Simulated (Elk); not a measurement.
## A series of single points on ThAs

System: ThAs (Fm-3m, 2 atoms in the cell).
Method: Kohn-Sham DFT of a periodic cell, PBEsol, APW+lo converged, no spin polarisation (Elk 11.2.3 (patched build)).

The 6 runs differ only in the geometry, by an even scaling of the cell at fixed fractional positions. The structure derives from an entry of the Crystallography Open Database.

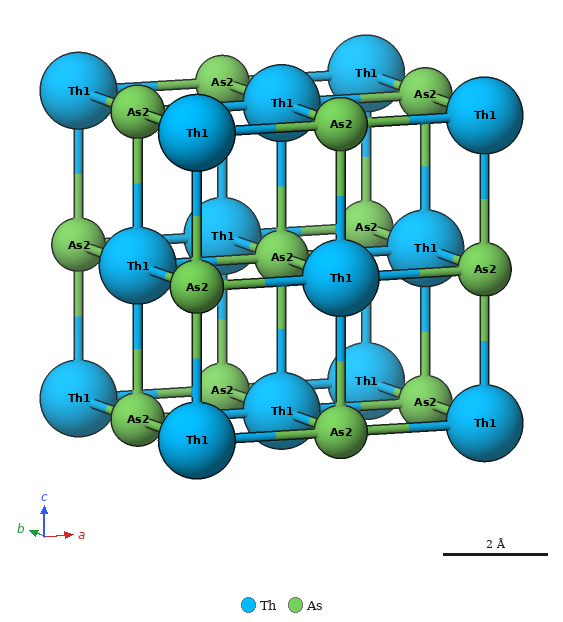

Figure 1. The structure of run 4 (ball-and-stick view of the cell 4 times as large as that of the calculation, set on its symmetry axes, seen slightly off an axis; atoms are numbered from 1 in the order of the input). An atom can appear more than once, as a periodic image.

**Input of run 4**
```python
from ase.io import read
from dftd3.ase import DFTD3
from dftd4.ase import DFTD4
from ase.calculators.elk import ELK, ElkProfile

atoms = read("POSCAR", format="vasp")
params = {
    'tasks': [[0]],
    'xctype': 22,
    'ngridk': [6, 6, 6],
    'rgkmax': 10.0,
    'gmaxvr': 20.0,
    'lmaxapw': 10,
    'lmaxo': 8,
    'nrmtscf': 1.5,
    'nxlo': 2,
    'lorbcnd': True,
    'nempty': 8,
    'epspot': 1e-06,
    'epsengy': 1e-05,
    'maxscl': 120,
    'stype': 3,
    'swidth': 0.001837466,
    'tforce': True,
}
atoms.calc = ELK(profile=ElkProfile(command="elk", sppath="./"), directory=".", **params)
print("forces (eV/A)")
print(atoms.get_forces().round(5))
print("energy (eV)", atoms.get_potential_energy())
for name, calc in [('D3', DFTD3(method='pbesol', damping='d3zero')), ('D3(BJ)', DFTD3(method='pbesol', damping='d3bj')), ('D4', DFTD4(method='pbesol'))]:
    copy = atoms.copy()
    copy.calc = calc
    print("dispersion", name, "energy (eV)", copy.get_potential_energy())
print("Fermi level (eV)", atoms.calc.get_fermi_level())
```

Command:
```bash
OMP_NUM_THREADS=2 python run.py
```

Lattice vectors (Å) and fractional positions of run 4:
```
   0.000000    3.005775    3.005775
   3.005775    0.000000    3.005775
   3.005775    3.005775    0.000000
Th  0.000000  0.000000  0.000000
As  0.500000  0.500000  0.500000
```

Run 3 has the same physical settings and fractional positions; its lattice vectors (Å) are:
```
   0.000000    2.986000    2.986000
   2.986000    0.000000    2.986000
   2.986000    2.986000    0.000000
```

**Results, with one run withheld**

```csv
run,volume per atom (Å³),"free energy per atom, from the lowest run given (meV)"
1,25.559,6.98
2,26.091,0.00
3,26.624,?
4,27.156,8.49
5,27.689,22.23
6,28.221,41.63
```

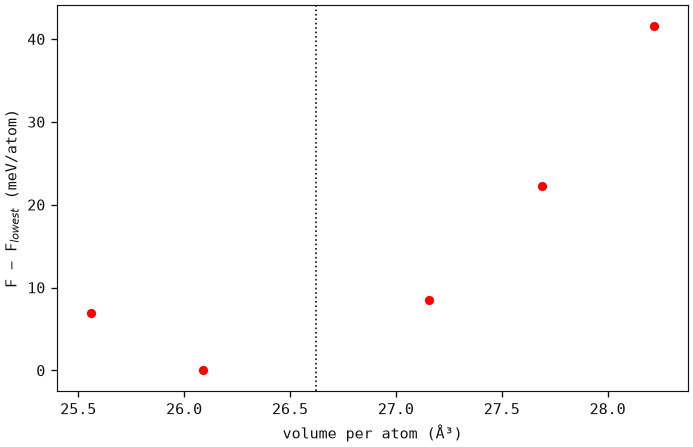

Figure 2. Free energy per atom of the runs given; the dotted line marks run 3.

Fit the runs given and predict run 3.

A cubic polynomial in V^(−2/3) (the Birch–Murnaghan form), fitted to the 5 runs given, misses them by at most 0.05 meV per atom. With x = V^(−2/3) − 0.11135 Å⁻², it reads F = 4.1398 − 5429.2 x + 1.5641e+06 x² + 3.7316e+06 x³ (meV per atom). At run 3 it gives 0.79 meV per atom, and the run itself gives 0.83. The fit has its minimum at 26.300 Å³ per atom, where V d²F/dV² gives 110 GPa: the bulk modulus at this level, since symmetry fixes the shape and the positions.

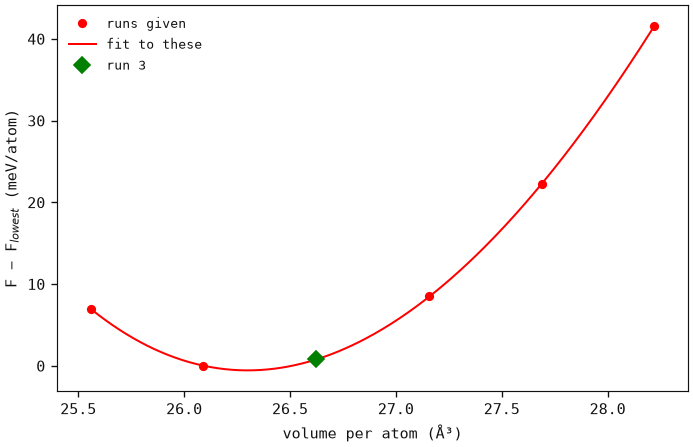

Figure 3. The fit and the withheld run.

**End of the output (run 3)**
```
[...]
 core                        :    86.00000000
 valence                     :    37.00000000
 interstitial                :    4.065471665
 muffin-tins (core leakage)
  species : 1 (Th)
   atom 1                    :    87.39309824     (  0.2365566928E-05)
  species : 2 (As)
   atom 1                    :    31.54143009     (  0.1978379807E-03)
 total in muffin-tins        :    118.9345283
 total calculated charge     :    122.9996695
 total charge                :    123.0000000
 error                       :   0.3305096478E-03

┌──────────────────────────────┐
│ Self-consistent loop stopped │
└──────────────────────────────┘

Warning : core states of species 2 leak from the muffin-tin :   0.1978379807E-03

Wrote STATE.OUT

Warning : forces can be off the total's slope at a low rgkmax or by a GGA

Forces :
 species :    1 (Th)
  atom :    1
   Hellmann-Feynman          :     0.00000000    0.00000000   -0.00000000
   IBS                       :    -0.00000000   -0.00000000    0.00000000
   total force               :     0.00000000   -0.00000000    0.00000000
   total magnitude           :     0.00000000
 species :    2 (As)
  atom :    1
   Hellmann-Feynman          :    -0.00000000   -0.00000000    0.00000000
   IBS                       :     0.00000000    0.00000000   -0.00000000
   total force               :    -0.00000000    0.00000000   -0.00000000
   total magnitude           :     0.00000000
```

Warnings of the run: core states of species 2 leak from the muffin-tin; forces can be off the total's slope: 2 to 8 per cent in diamond at rgkmax 7 and under, 4e-4 Ha/bohr in iron by PBE: check them with a larger rgkmax. Spin–orbit coupling is left out, which matters for Th.

Cost: 6 timed runs behind this (PBEsol equation of state; inputs of 2 atoms) took 30 to 34 s of wall time each (median 31 s), on 2 threads of Arm Neoverse V1. The hosts were shared, so the times are rough.
